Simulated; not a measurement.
System: SiF4 on a slab of content C.

Structure:
```
CELL_PARAMETERS angstrom
4.92996 0.00000 0.00000
-2.46498 4.26947 0.00000
0.00000 0.00000 23.73843
ATOMIC_POSITIONS crystal
C 0.00000 0.00000 0.35807
C 0.00000 0.50000 0.35807
C 0.50000 0.00000 0.35807
C 0.50000 0.50000 0.35807
C 0.16667 0.33333 0.35807
C 0.16667 0.83333 0.35807
C 0.66667 0.33333 0.35807
C 0.66667 0.83333 0.35807
C 0.00000 0.00000 0.50000
C 0.00000 0.50000 0.50000
C 0.50000 0.00000 0.50000
C 0.50000 0.50000 0.50000
C 0.33333 0.16667 0.50000
C 0.33333 0.66667 0.50000
C 0.83333 0.16667 0.50000
C 0.83333 0.66667 0.50000
C 0.00000 0.00000 0.64193
C 0.00000 0.50000 0.64193
C 0.50000 0.00000 0.64193
C 0.50000 0.50000 0.64193
C 0.16667 0.33333 0.64193
C 0.16667 0.83333 0.64193
C 0.66667 0.33333 0.64193
C 0.66667 0.83333 0.64193
```

Input of one of the runs behind the figure:
```
crystal:
  lattice:
    - [4.9299593294, 0.0, 0.0]
    - [-2.4649796647, 4.2694700189, 0.0]
    - [0.0, 0.0, 27.8454043818]
  atoms:
    - { symbol: C, position: [0.0, 0.0, 0.3052568431] }
    - { symbol: C, position: [0.0, 0.5, 0.3052568431] }
    - { symbol: C, position: [0.5, 0.0, 0.3052568431] }
    - { symbol: C, position: [0.5, 0.5, 0.3052568431] }
    - { symbol: C, position: [0.1666666667, 0.3333333333, 0.3052568346] }
    - { symbol: C, position: [0.1666666667, 0.8333333333, 0.3052568346] }
    - { symbol: C, position: [0.6666666667, 0.3333333333, 0.3052568346] }
    - { symbol: C, position: [0.6666666667, 0.8333333333, 0.3052568346] }
    - { symbol: C, position: [0.0, 0.0, 0.4262540538] }
    - { symbol: C, position: [0.0, 0.5, 0.4262540538] }
    - { symbol: C, position: [0.5, 0.0, 0.4262540538] }
    - { symbol: C, position: [0.5, 0.5, 0.4262540538] }
    - { symbol: C, position: [0.3333333333, 0.1666666667, 0.4262540453] }
    - { symbol: C, position: [0.3333333333, 0.6666666667, 0.4262540453] }
    - { symbol: C, position: [0.8333333333, 0.1666666667, 0.4262540453] }
    - { symbol: C, position: [0.8333333333, 0.6666666667, 0.4262540453] }
    - { symbol: C, position: [0.0, 0.0, 0.5472512644] }
    - { symbol: C, position: [0.0, 0.5, 0.5472512644] }
    - { symbol: C, position: [0.5, 0.0, 0.5472512644] }
    - { symbol: C, position: [0.5, 0.5, 0.5472512644] }
    - { symbol: C, position: [0.1666666667, 0.3333333333, 0.547251256] }
    - { symbol: C, position: [0.1666666667, 0.8333333333, 0.547251256] }
    - { symbol: C, position: [0.6666666667, 0.3333333333, 0.547251256] }
    - { symbol: C, position: [0.6666666667, 0.8333333333, 0.547251256] }
    - { symbol: F, position: [0.5, 0.5, 0.6276954185] }
    - { symbol: Si, position: [0.5, 0.5, 0.6840781515] }
    - { symbol: F, position: [0.5746676265, 0.8295193876, 0.7033621819] }
    - { symbol: F, position: [0.1704806124, 0.2451482389, 0.7033621819] }
    - { symbol: F, position: [0.7548517611, 0.4253323735, 0.7033621819] }
basis:
  ecutwfc: 420
kpoints:
  mp_grid: { grid: [6, 6, 1] }
hamiltonian:
  xc: pbe
  dispersion: d3bj
scf:
  occupations: { method: gaussian, width: 0.1 }
output:
  forces: true
  eigenvalues: true
relax:
  adjacent_minimum: "off"
  f_tol: 0.03
  max_steps: 70
  constraints: [{ sites: [0, 1, 2, 3, 4, 5, 6, 7] }]
efield:
  axis: 3
  dipole_correction: true
  ramp_width: 0.04
```

Launched with:
```bash
dft run input.yaml --threads 4 --pin off --max-ram 10240MiB --backend cpu --events-out ev --progress --plain --runs-dir out
```

Method: adsorption at several starting sites on a slab cut from the named crystal, one adsorbate a surface cell, the lower planes held, the adsorption energy counts from the clean slab and the free, spin-polarised adsorbate, negative where bound, plane waves with PAW datasets, Γ-centred k mesh. Level: PBE with D3(BJ), no spin polarisation.

- crystal formula: C
- crystal space group number: 194
- Miller index h: 0
- Miller index k: 0
- Miller index l: 1
- top plane: C
- bottom plane: C
- planes: 3
- surface cell: (2, 2)
- slab thickness as cut: 6.74 Å
- vacuum: 17 Å
- surface area: 21.05 Å²
- wave cutoff: 420 eV
- k mesh: 6×6×1
- occupations: Gaussian
- smearing width: 0.1 eV
- boundary: dipole corrected
- adsorbate: SiF4

Sites are named by a rule of distances and placed in fractions of the cell vectors a and b; the slab's top layers relax too; key: 1 = top site at (0.50, 0.50); 2 = hollow site at (0.33, 0.67).

Describe the result: the adsorption energy of each starting site.

Among these starts the lowest is no. 2, at −0.219 eV; no. 1 is 0.006 eV higher.

```json
{"starting site": "no. 1", "adsorption energy (eV)": "-0.213", "height over highest slab atom (Å)": "3.087", "dipole change (e Å)": "0.025"}
{"starting site": "no. 2", "adsorption energy (eV)": "-0.219", "height over highest slab atom (Å)": "3.006", "dipole change (e Å)": "0.024"}
```

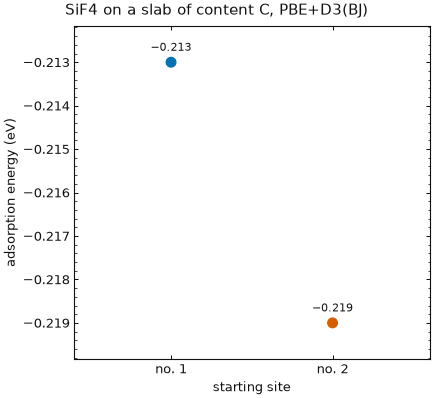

Note: xc potential rough in thin density.

Cost: 3 timed runs behind this (PBE+D3(BJ) relaxation; inputs of 24 to 29 atoms) took 14 s to 5.8 min of wall time each, on 4 threads of Arm Neoverse V2 or Intel Xeon Platinum 8259CL (Skylake/Cascade Lake). The hosts were shared, and the program was a development build.
